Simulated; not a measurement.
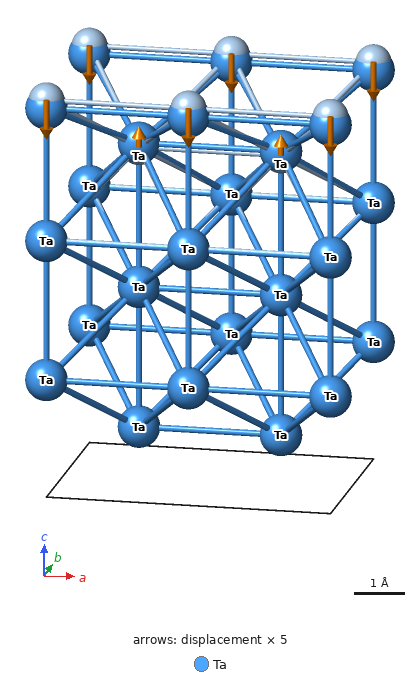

This is a constrained relaxation of a slab of composition Ta (cut from the Fm-3m phase). The starting structure is drawn faded, the final one solid; orange arrows show the displacements, 5 times their true length.

A ball-and-stick model of the 2 × 1 repeat of the cell, outlined in the plane, without the vacuum, seen slightly off an axis.

Case: clean slab, lower half held. The slab is the (1 1 0) face of Ta. 3 atoms are held fixed.

These are results of an electronic-structure code, DFT PBEsol, scalar-relativistic, plane waves, PAW, not measurements.

Input file:
```yaml
crystal:
  lattice:
    - [2.9525883348, 0.0, 0.0]
    - [0.0, 4.1755904672, 0.0]
    - [0.0, 0.0, 24.3814708371]
  atoms:
    - { symbol: Ta, position: [0.5, 0.5, 0.3486253991] }
    - { symbol: Ta, position: [0.0, 0.0, 0.4091752394] }
    - { symbol: Ta, position: [0.5, 0.5, 0.4697250798] }
    - { symbol: Ta, position: [0.0, 0.0, 0.5302749202] }
    - { symbol: Ta, position: [0.5, 0.5, 0.5908247606] }
    - { symbol: Ta, position: [0.0, 0.0, 0.6513746009] }
basis:
  ecutwfc: 420
kpoints:
  mp_grid: { grid: [10, 7, 1] }
hamiltonian:
  xc: pbesol
scf:
  occupations: { method: gaussian, width: 0.1 }
output:
  forces: true
  eigenvalues: true
relax:
  adjacent_minimum: "off"
  f_tol: 0.03
  max_steps: 70
  constraints: [{ sites: [0, 1, 2] }]
efield:
  axis: 3
  dipole_correction: true
  ramp_width: 0.04
```

Run as
```bash
dft run input.yaml --threads 2 --pin off --max-ram 5120MiB --backend cpu --events-out ev --progress --plain --runs-dir out
```

Describe the change and its energy.

Over 3 geometry steps the energy falls by 0.186 eV per cell of the calculation. Largest force component left free by the constraints: 1.7 eV/Å at the start, 0.0096 eV/Å at the end. Ta6 moves most: 0.17 Å along the normal (−c). The lattice vectors keep their values. Near-neighbour distances that change, for instance: Ta4–Ta6 2.953 → 2.801 Å, Ta5–Ta6 2.953 → 2.833 Å, Ta3–Ta5 2.953 → 3.042 Å, Ta4–Ta5 2.953 → 3.006 Å.
